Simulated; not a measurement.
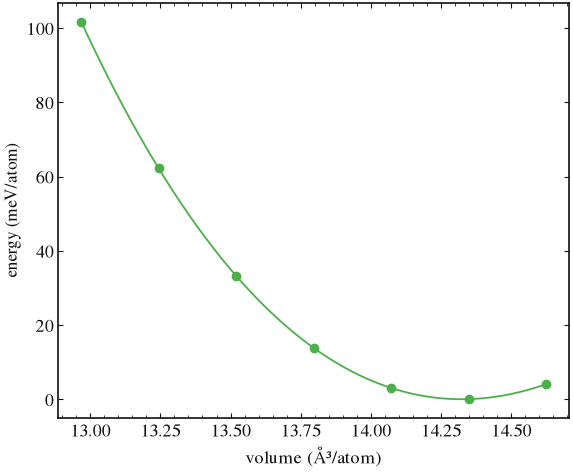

The picture above shows the energy against volume for FePt, space group P4/mmm (No. 123).

Structure:
```xyz
2
Lattice="2.7235 0.0000 0.0000 0.0000 2.7235 0.0000 0.0000 0.0000 3.7200" Properties=species:S:1:pos:R:3 pbc="T T T"
Pt    1.3618    1.3618    1.8600
Fe    0.0000    0.0000    0.0000
```

Computed with an electronic-structure code: plane-wave DFT, collinear spins; energies at scaled volumes of the given cell, shape and fractions fixed, counted from the fit's minimum, third-order Birch-Murnaghan fit. Level: wPBEh, collinear spin.

k mesh 5×5×4; occupations Fermi–Dirac; smearing width 0.05 eV; potentials built-in PAW; wave cutoff 420 eV; density cutoff 1680 eV.

From this curve and the settings, what does the calculation give for the pressure at the same points?

The pressure falls from 26.10 GPa at volume 12.97 Å³/atom to −4.15 GPa at 14.62 Å³/atom, and changes sign near 14.32 Å³/atom.

| volume (Å³/atom) | pressure (GPa) |
| --- | --- |
| 12.97 | 26.10 |
| 13.24 | 19.78 |
| 13.52 | 13.97 |
| 13.80 | 8.65 |
| 14.07 | 3.89 |
| 14.35 | −0.37 |
| 14.62 | −4.15 |

Note: coarse k mesh; spin-orbit coupling left out, heavy elements; state may lie high; the atomic fractions, and in a volume scan the shape, are frozen while scaling, which makes layered, chain and framework solids too stiff.

The wPBEh equation of state behind this (2 atoms in its input) took 3.6 min on 2 threads of Arm Neoverse V1. The host was shared, and the program was a development build.
